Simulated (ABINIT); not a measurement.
**Mo₂C: geometry relaxation (part 3 of 3)**

Continued. System: Mo₂C (3 atoms in the cell). Method: Kohn-Sham DFT of a periodic cell, LDA, PseudoDojo NC SR LDA v0.4.1 standard, no spin polarisation (ABINIT 10.8.3); cutoff 1115.67 eV, 8×8×4 k-mesh, fermi-dirac of 0.05 eV. The structure derives from a Materials Project entry.

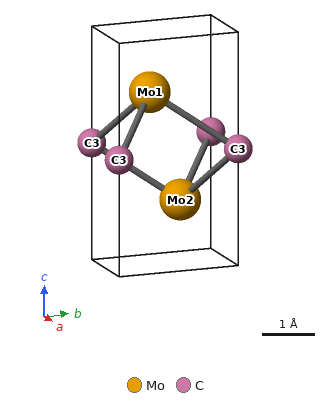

Fig. 1: The geometry at step 3 of the log (ball-and-stick view of the cell of the calculation, seen slightly off an axis; atoms are numbered from 1 in the order of the input).

Output, continued
```
--- !ResultsGS
iteration_state: {dtset: 1, itime: 6, icycle: 1, }
comment   : Summary of ground state results
lattice_vectors:
- [  5.7247637,   0.0000000,   0.0000000, ]
- [ -2.8623818,   4.9577908,   0.0000000, ]
- [  0.0000000,   0.0000000,   8.6385241, ]
lattice_lengths: [   5.72476,    5.72476,    8.63852, ]
lattice_angles: [ 90.000,  90.000, 120.000, ] # degrees, (23, 13, 12)
lattice_volume:   2.4518015E+02
convergence: {deltae: -2.814E-12, res2:  1.523E-14, residm:  1.499E-05, diffor: null, }
etotal    :  -1.46786960E+02
entropy   :   0.00000000E+00
fermie    :   6.08627258E-01
cartesian_stress_tensor: # hartree/bohr^3
- [  1.54344940E-07,   0.00000000E+00,   0.00000000E+00, ]
- [  0.00000000E+00,   1.54344249E-07,   0.00000000E+00, ]
- [  0.00000000E+00,   0.00000000E+00,  -6.93085202E-08, ]
pressure_GPa:  -2.3476E-03
xred      :
- [  6.6667E-01,   3.3333E-01,   7.5034E-01, Mo]
- [  3.3333E-01,   6.6667E-01,   2.4966E-01, Mo]
- [ -9.4529E-29,  -1.6840E-28,   5.0000E-01,  C]
cartesian_forces: # hartree/bohr
- [  3.13566972E-28,   1.81037976E-28,   2.84380676E-05, ]
- [ -3.44923670E-28,  -1.99141773E-28,  -2.84380676E-05, ]
- [  3.13566972E-29,   1.81037976E-29,  -2.25875453E-21, ]
force_length_stats: {min:   2.25875453E-21, max:   2.84380676E-05, mean:   1.89587117E-05, }
...

 Integrated electronic density in atomic spheres:
 ------------------------------------------------
 Atom  Sphere_radius  Integrated_density
    1        2.00000         10.55223017
    2        2.00000         10.55223017
    3        2.00000          4.26529973

---OUTPUT-----------------------------------------------------------------------

 Cartesian coordinates (xcart) [bohr]
  2.86238184149374E+00  1.65259692673961E+00  6.48182629236539E+00
 -3.19145392148333E-17  3.30519385347921E+00  2.15669777049177E+00
 -5.91347556218469E-29 -8.34886726609205E-28  4.31926203142858E+00
 Reduced coordinates (xred)
  6.66666666666667E-01  3.33333333333333E-01  7.50339553979496E-01
  3.33333333333333E-01  6.66666666666667E-01  2.49660446020504E-01
 -9.45291128037360E-29 -1.68398942920370E-28  5.00000000000000E-01
 Cartesian forces (fcart) [Ha/bohr]; max,rms= 2.84381E-05 1.34058E-05 (free atoms)
  3.13566972339980E-28  1.81037975886210E-28  2.84380676146306E-05
 -3.44923669573978E-28 -1.99141773474831E-28 -2.84380676146306E-05
  3.13566972339980E-29  1.81037975886210E-29 -2.25875452601147E-21
 Gradient of E wrt nuclear positions in reduced coordinates (gred)
 -1.79509681543626E-27 -1.26248103088713E-43 -2.45662931390146E-04
  1.97460649697988E-27 -8.16322339021685E-44  2.45662931390146E-04
 -1.79509681543626E-28  4.34504655436894E-45  1.95123053250376E-20
 Scale of Primitive Cell (acell) [bohr]
  5.72476368298749E+00  5.72476368306464E+00  8.63852406285717E+00
 Real space primitive translations (rprimd) [bohr]
  5.72476368298749E+00  0.00000000000000E+00  0.00000000000000E+00
 -2.86238184149374E+00  4.95779078021882E+00  0.00000000000000E+00
  0.00000000000000E+00  0.00000000000000E+00  8.63852406285717E+00
 Unitary Cell Volume (ucvol) [Bohr^3]=  2.45180150125149E+02
 Angles (23,13,12)= [degrees]
  9.00000000000000E+01  9.00000000000000E+01  1.19999999999554E+02
 Lengths [Bohr]
  5.72476368298749E+00  5.72476368306464E+00  8.63852406285717E+00
 Stress tensor in cartesian coordinates (strten) [Ha/bohr^3]
  1.54344940040546E-07  0.00000000000000E+00  0.00000000000000E+00
  0.00000000000000E+00  1.54344249474886E-07  0.00000000000000E+00
  0.00000000000000E+00  0.00000000000000E+00 -6.93085202424504E-08
 Total energy (etotal) [Ha]= -1.46786960316499E+02

 Difference of energy with previous step (new-old):
           Absolute (Ha)=-7.90558E-09
           Relative     =-5.38575E-11

--- Iteration: ( 7/50) Internal Cycle: (1/1)
--------------------------------------------------------------------------------

---SELF-CONSISTENT-FIELD CONVERGENCE--------------------------------------------

--- !BeginCycle
iteration_state: {dtset: 1, itime: 7, icycle: 1, }
solver: {iscf: 7, nstep: 80, nline: 4, wfoptalg: 0, }
tolerances: {tolvrs: 1.00E-12, }
...

     iter   Etot(hartree)      deltaE(h)  residm     vres2
 ETOT  1  -146.78696030198    -1.468E+02 1.805E-05 1.667E-04
 ETOT  2  -146.78696030917    -7.196E-09 1.939E-05 8.459E-05
 ETOT  3  -146.78696031872    -9.549E-09 1.467E-05 1.275E-05
 ETOT  4  -146.78696032019    -1.472E-09 2.056E-05 2.831E-08
 ETOT  5  -146.78696032020    -8.583E-12 1.582E-05 6.971E-10
 ETOT  6  -146.78696032020     3.524E-12 2.163E-05 4.499E-10
 ETOT  7  -146.78696032020     4.547E-13 1.696E-05 7.189E-12
 ETOT  8  -146.78696032020    -2.558E-12 2.258E-05 7.242E-14

 At SCF step    8       vres2   =  7.24E-14 < tolvrs=  1.00E-12 =>converged.

 Cartesian components of stress tensor (hartree/bohr^3)
  sigma(1 1)=  1.03322372E-09  sigma(3 2)=  0.00000000E+00
  sigma(2 2)=  1.03253314E-09  sigma(3 1)=  0.00000000E+00
  sigma(3 3)=  6.73783107E-08  sigma(2 1)=  0.00000000E+00

--- !ResultsGS
iteration_state: {dtset: 1, itime: 7, icycle: 1, }
comment   : Summary of ground state results
lattice_vectors:
- [  5.7246694,   0.0000000,   0.0000000, ]
- [ -2.8623347,   4.9577091,   0.0000000, ]
- [  0.0000000,   0.0000000,   8.6386615, ]
lattice_lengths: [   5.72467,    5.72467,    8.63866, ]
lattice_angles: [ 90.000,  90.000, 120.000, ] # degrees, (23, 13, 12)
lattice_volume:   2.4517597E+02
convergence: {deltae: -2.558E-12, res2:  7.242E-14, residm:  2.258E-05, diffor: null, }
etotal    :  -1.46786960E+02
entropy   :   0.00000000E+00
fermie    :   6.08642175E-01
cartesian_stress_tensor: # hartree/bohr^3
- [  1.03322372E-09,   0.00000000E+00,   0.00000000E+00, ]
- [  0.00000000E+00,   1.03253314E-09,   0.00000000E+00, ]
- [  0.00000000E+00,   0.00000000E+00,   6.73783107E-08, ]
pressure_GPa:  -6.8104E-04
xred      :
- [  6.6667E-01,   3.3333E-01,   7.5035E-01, Mo]
- [  3.3333E-01,   6.6667E-01,   2.4965E-01, Mo]
- [ -8.4974E-29,  -1.6765E-28,   5.0000E-01,  C]
cartesian_forces: # hartree/bohr
- [ -1.56786069E-28,  -3.07769629E-28,   7.22090759E-06, ]
- [  1.25428855E-28,   2.89665534E-28,  -7.22090759E-06, ]
- [  3.13572138E-29,   1.81040958E-29,  -0.00000000E+00, ]
force_length_stats: {min:   3.62081917E-29, max:   7.22090759E-06, mean:   4.81393840E-06, }
...

 Integrated electronic density in atomic spheres:
 ------------------------------------------------
 Atom  Sphere_radius  Integrated_density
    1        2.00000         10.55220100
    2        2.00000         10.55220100
    3        2.00000          4.26522437

---OUTPUT-----------------------------------------------------------------------

 Cartesian coordinates (xcart) [bohr]
  2.86233468520293E+00  1.65256970104241E+00  6.48200565209166E+00
  4.21020742268378E-17  3.30513940208482E+00  2.15665581356087E+00
 -6.58732091409108E-30 -8.31145622267464E-28  4.31933073282627E+00
 Reduced coordinates (xred)
  6.66666666666667E-01  3.33333333333333E-01  7.50348381848765E-01
  3.33333333333333E-01  6.66666666666667E-01  2.49651618151235E-01
 -8.49742471018689E-29 -1.67647113813756E-28  5.00000000000000E-01
 Cartesian forces (fcart) [Ha/bohr]; max,rms= 7.22091E-06 3.40397E-06 (free atoms)
 -1.56786069141054E-28 -3.07769629355291E-28  7.22090759484175E-06
  1.25428855312843E-28  2.89665533510862E-28 -7.22090759484175E-06
  3.13572138282109E-29  1.81040958444289E-29 -0.00000000000000E+00
 Gradient of E wrt nuclear positions in reduced coordinates (gred)
  8.97548407718129E-28  1.07705808926175E-27 -6.23789761865972E-05
 -7.18038726174503E-28 -1.07705808926175E-27  6.23789761865972E-05
 -1.79509681543626E-28  5.02722299334129E-45 -0.00000000000000E+00
 Scale of Primitive Cell (acell) [bohr]
  5.72466937040586E+00  5.72466937048301E+00  8.63866146565253E+00
 Real space primitive translations (rprimd) [bohr]
  5.72466937040586E+00  0.00000000000000E+00  0.00000000000000E+00
 -2.86233468520293E+00  4.95770910312723E+00  0.00000000000000E+00
  0.00000000000000E+00  0.00000000000000E+00  8.63866146565253E+00
 Unitary Cell Volume (ucvol) [Bohr^3]=  2.45175971416614E+02
 Angles (23,13,12)= [degrees]
  9.00000000000000E+01  9.00000000000000E+01  1.19999999999554E+02
 Lengths [Bohr]
  5.72466937040586E+00  5.72466937048301E+00  8.63866146565253E+00
 Stress tensor in cartesian coordinates (strten) [Ha/bohr^3]
  1.03322372185799E-09  0.00000000000000E+00  0.00000000000000E+00
  0.00000000000000E+00  1.03253314231999E-09  0.00000000000000E+00
  0.00000000000000E+00  0.00000000000000E+00  6.73783106912296E-08
 Total energy (etotal) [Ha]= -1.46786960320200E+02

 Difference of energy with previous step (new-old):
           Absolute (Ha)=-3.70034E-09
           Relative     =-2.52089E-11

 At Broyd/MD step   7, gradients are converged :
  max grad (force/stress) = 7.2209E-06 < tolmxf= 2.0000E-05 ha/bohr (free atoms)

================================================================================

 ----iterations are completed or convergence reached----

 Mean square residual over all n,k,spin=   32.412E-09; max=  22.578E-06
 reduced coordinates (array xred) for    3 atoms
       0.666666666667      0.333333333333      0.750348381849
       0.333333333333      0.666666666667      0.249651618151
      -0.000000000000     -0.000000000000      0.500000000000
 rms dE/dt=  2.9406E-05; max dE/dt=  6.2379E-05; dE/dt below (all hartree)
    1       0.000000000000      0.000000000000     -0.000062378976
    2      -0.000000000000     -0.000000000000      0.000062378976
    3       0.000000000000      0.000000000000      0.000000000000

 cartesian coordinates (angstrom) at end:
    1      1.51468228435903     0.87450222462715     3.43012966970431
    2      0.00000000000000     1.74900444925431     1.14125310752364
    3     -0.00000000000000    -0.00000000000000     2.28569138861398

 cartesian forces (hartree/bohr) at end:
    1     -0.00000000000000    -0.00000000000000     0.00000722090759
    2      0.00000000000000     0.00000000000000    -0.00000722090759
    3      0.00000000000000     0.00000000000000    -0.00000000000000
 frms,max,avg= 3.4039685E-06 7.2209076E-06   0.000E+00  0.000E+00  0.000E+00 h/b

 cartesian forces (eV/Angstrom) at end:
    1     -0.00000000000000    -0.00000000000000     0.00037131399783
    2      0.00000000000000     0.00000000000000    -0.00037131399783
    3      0.00000000000000     0.00000000000000    -0.00000000000000
 frms,max,avg= 1.7503910E-04 3.7131400E-04   0.000E+00  0.000E+00  0.000E+00 e/A
 length scales=  5.724669370406  5.724669370483  8.638661465653 bohr
              =  3.029364568718  3.029364568759  4.571382777228 angstroms
 Fermi (or HOMO) energy (hartree) =   0.60864   Average Vxc (hartree)=  -0.50983
 Eigenvalues (hartree) for nkpt=  35  k points:
 kpt#   1, nband= 20, wtk=  0.00391, kpt=  0.0000  0.0000  0.0000 (reduced coord)
  -1.64949   -1.64233   -0.71941   -0.68984   -0.68984   -0.68361   -0.68361   -0.67719
   0.12798    0.33395    0.41638    0.41638    0.52123    0.55997    0.55997    0.56059
   0.56670    0.56670    0.62860    0.62860
      occupation numbers for kpt#   1
   2.00000    2.00000    2.00000    2.00000    2.00000    2.00000    2.00000    2.00000
   2.00000    2.00000    2.00000    2.00000    2.00000    2.00000    2.00000    2.00000
   2.00000    2.00000    0.00004    0.00004
 prteigrs : prtvol=0 or 1, do not print more k-points.

--- !EnergyTerms
iteration_state     : {dtset: 1, itime: 7, icycle: 1, }
comment             : Components of total free energy in Hartree
kinetic             :  4.86563128029360E+01
hartree             :  1.94224245168729E+01
xc                  : -2.27154949961716E+01
Ewald energy        : -1.25053826857538E+02
psp_core            :  4.71133154052182E+00
local_psp           : -8.88084428665888E+01
non_local_psp       :  1.70011232811362E+01
internal            : -1.46786572578832E+02
'-kT*entropy'       : -3.87741367898210E-04
total_energy        : -1.46786960320200E+02
total_energy_eV     : -3.99427667314644E+03
band_energy         : -8.08136696168886E+00
...

 rms coord change=  5.5066E-05   atom, delta coord (reduced):
     1        0.000000000000      0.000000000000      0.000116811849
     2        0.000000000000      0.000000000000     -0.000116811849
     3       -0.000000000000     -0.000000000000      0.000000000000

 Cartesian components of stress tensor (hartree/bohr^3)
  sigma(1 1)=  1.03322372E-09  sigma(3 2)=  0.00000000E+00
  sigma(2 2)=  1.03253314E-09  sigma(3 1)=  0.00000000E+00
  sigma(3 3)=  6.73783107E-08  sigma(2 1)=  0.00000000E+00

-Cartesian components of stress tensor (GPa)         [Pressure= -6.8104E-04 GPa]
- sigma(1 1)=  3.03984914E-05  sigma(3 2)=  0.00000000E+00
- sigma(2 2)=  3.03781738E-05  sigma(3 1)=  0.00000000E+00
- sigma(3 3)=  1.98233834E-03  sigma(2 1)=  0.00000000E+00

== END DATASET(S) ==============================================================
================================================================================

 -outvars: echo values of variables after computation  --------
            acell      5.7246693704E+00  5.7246693705E+00  8.6386614657E+00 Bohr
           etotal     -1.4678696032E+02
            fcart     -1.5678606914E-28 -3.0776962936E-28  7.2209075948E-06
                       1.2542885531E-28  2.8966553351E-28 -7.2209075948E-06
                       3.1357213828E-29  1.8104095844E-29 -0.0000000000E+00
            rprim      1.0000000000E+00  0.0000000000E+00  0.0000000000E+00
                      -4.9999999999E-01  8.6602540379E-01  0.0000000000E+00
                       0.0000000000E+00  0.0000000000E+00  1.0000000000E+00
           strten      1.0332237219E-09  1.0325331423E-09  6.7378310691E-08
                       0.0000000000E+00  0.0000000000E+00  0.0000000000E+00
           xangst      1.5146822844E+00  8.7450222463E-01  3.4301296697E+00
                       2.2279458197E-17  1.7490044493E+00  1.1412531075E+00
                      -3.4858601063E-30 -4.3982332195E-28  2.2856913886E+00
             xred      6.6666666667E-01  3.3333333333E-01  7.5034838185E-01
                       3.3333333333E-01  6.6666666667E-01  2.4965161815E-01
                      -8.4974247102E-29 -1.6764711381E-28  5.0000000000E-01
 Calculation completed.
```

Trajectory as extended XYZ (Å, eV, eV/Å), 7 frames, from step=0 to step=6
```
3
Lattice="3.0560 0.0000 0.0000 -1.5280 2.6466 0.0000 0.0000 0.0000 4.6390" Properties=species:S:1:pos:R:3:forces:R:3 step=0 energy=-3994.23786
Mo    1.5280    0.8822    3.4803    0.0000   0.0000  -0.3102
Mo    0.0000    1.7644    1.1587    0.0000   0.0000   0.3102
C     0.0000    0.0000    2.3195    0.0000   0.0000   0.0000
3
Lattice="3.0269 0.0000 0.0000 -1.5134 2.6214 0.0000 0.0000 0.0000 4.5859" Properties=species:S:1:pos:R:3:forces:R:3 step=1 energy=-3994.27581
Mo    1.5134    0.8738    3.4373    0.0000   0.0000   0.1152
Mo    0.0000    1.7476    1.1486    0.0000   0.0000  -0.1152
C     0.0000    0.0000    2.2930    0.0000   0.0000   0.0000
3
Lattice="3.0276 0.0000 0.0000 -1.5138 2.6219 0.0000 0.0000 0.0000 4.5806" Properties=species:S:1:pos:R:3:forces:R:3 step=2 energy=-3994.27628
Mo    1.5138    0.8740    3.4345    0.0000   0.0000   0.0825
Mo    0.0000    1.7480    1.1461    0.0000   0.0000  -0.0825
C     0.0000    0.0000    2.2903    0.0000   0.0000   0.0000
3
Lattice="3.0296 0.0000 0.0000 -1.5148 2.6237 0.0000 0.0000 0.0000 4.5708" Properties=species:S:1:pos:R:3:forces:R:3 step=3 energy=-3994.27667
Mo    1.5148    0.8746    3.4297    0.0000   0.0000   0.0009
Mo    0.0000    1.7491    1.1411    0.0000   0.0000  -0.0009
C     0.0000    0.0000    2.2854    0.0000   0.0000   0.0000
3
Lattice="3.0295 0.0000 0.0000 -1.5147 2.6236 0.0000 0.0000 0.0000 4.5711" Properties=species:S:1:pos:R:3:forces:R:3 step=4 energy=-3994.27667
Mo    1.5147    0.8745    3.4299    0.0000   0.0000   0.0019
Mo    0.0000    1.7491    1.1413    0.0000   0.0000  -0.0019
C     0.0000    0.0000    2.2856    0.0000   0.0000   0.0000
3
Lattice="3.0294 0.0000 0.0000 -1.5147 2.6235 0.0000 0.0000 0.0000 4.5713" Properties=species:S:1:pos:R:3:forces:R:3 step=5 energy=-3994.27667
Mo    1.5147    0.8745    3.4300    0.0000   0.0000   0.0015
Mo    0.0000    1.7490    1.1413    0.0000   0.0000  -0.0015
C     0.0000    0.0000    2.2857    0.0000   0.0000   0.0000
3
Lattice="3.0294 0.0000 0.0000 -1.5147 2.6235 0.0000 0.0000 0.0000 4.5714" Properties=species:S:1:pos:R:3:forces:R:3 step=6 energy=-3994.27667
Mo    1.5147    0.8745    3.4301    0.0000   0.0000   0.0004
Mo    0.0000    1.7490    1.1413    0.0000   0.0000  -0.0004
C     0.0000    0.0000    2.2857    0.0000   0.0000   0.0000
```

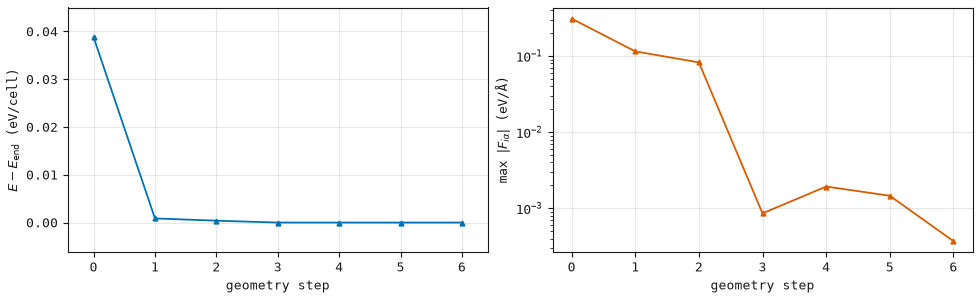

Fig. 2: Progress of the relaxation, step by step (steps are counted from 0).

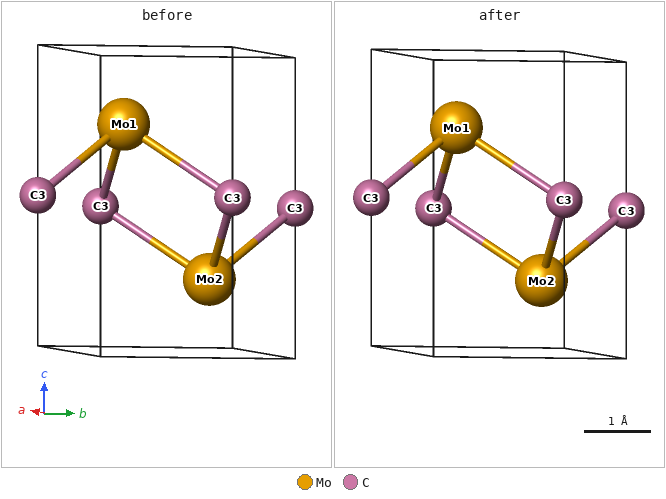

Fig. 3: Before (left) and after (right) the relaxation, at one scale (ball-and-stick view of the cell of the calculation, seen at an oblique angle). Over 6 geometry steps the energy falls by 38.8 meV per cell of the calculation. The largest force component goes from 0.31 to 0.00037 eV/Å. No atom moves by more than 0.005 Å relative to the cell. The volume changes by −3.2 %, with a = b 3.056 → 3.029 Å (−0.9 %), c 4.639 → 4.571 Å (−1.5 %). Among the contacts that change: Mo1–C3 2.112 → 2.090 Å. The space group stays P-3m1 (No. 164). (Atoms are counted from 1 in the order of the input.)

The run was set up as follows.

The input
```
# Pseudopotentials
pp_dirpath "./"
pseudos "Mo.upf, C.upf"

# Structure
acell 3.0560497016 3.0560497016 4.63895685 Angstrom
rprim
     1.0000000000     0.0000000000     0.0000000000
    -0.5000000000     0.8660254038     0.0000000000
     0.0000000000     0.0000000000     1.0000000000
ntypat 2
znucl 42 6
natom 3
typat 1 1 2
chkprim 0
chksymtnons 0
tolsym 1.0e-6
xred
            2/3            1/3   0.7502315700
            1/3            2/3   0.2497684300
            0.0            0.0            1/2

# Plane-wave basis
ecut 41.0
ecutsm 0.5

# k points
kptopt 1
ngkpt 8 8 4
nshiftk 1
shiftk 0.0 0.0 0.0

# Exchange and correlation
ixc 7

# Bands and occupations
nband 20
occopt 3
tsmear 0.05 eV

# SCF cycle
nstep 80
tolvrs 1.0e-12

# Output
iomode 3
prteig 0
prtebands 0
prtwf 0
prtden 0

# Relaxation
ionmov 2
optcell 2
ntime 50
tolmxf 2.0e-5
dilatmx 1.08
```

Command:
```bash
mpirun --bind-to none -np 4 abinit run.abi > log 2>&1
```

Key numbers

```json
{"quantity": "outcome", "value": "converged"}
{"quantity": "space group (tolerance 0.01 Å)", "value": "P-3m1 (164)"}
{"quantity": "electrons treated", "value": "32"}
{"quantity": "free energy", "value": "−3994.2767 eV"}
{"quantity": "Fermi energy", "value": "16.562 eV"}
{"quantity": "gap on the k-point mesh", "value": "none (metallic)"}
{"quantity": "pressure", "value": "0.00 GPa"}
{"quantity": "final volume", "value": "36.33 Å³"}
{"quantity": "largest force (length of the vector) at the end", "value": "under 0.001 eV/Å"}
{"quantity": "final cell", "value": "a = 3.029 Å, b = 3.029 Å, c = 4.571 Å, α = 90.00°, β = 90.00°, γ = 120.00°"}
{"quantity": "hardware", "value": "4 threads of Arm Neoverse V2, 24 GiB of memory available, shared host"}
{"quantity": "wall time", "value": "2.1 min (CPU time 8.3 min)"}
{"quantity": "peak memory", "value": "0.32 GiB"}
```
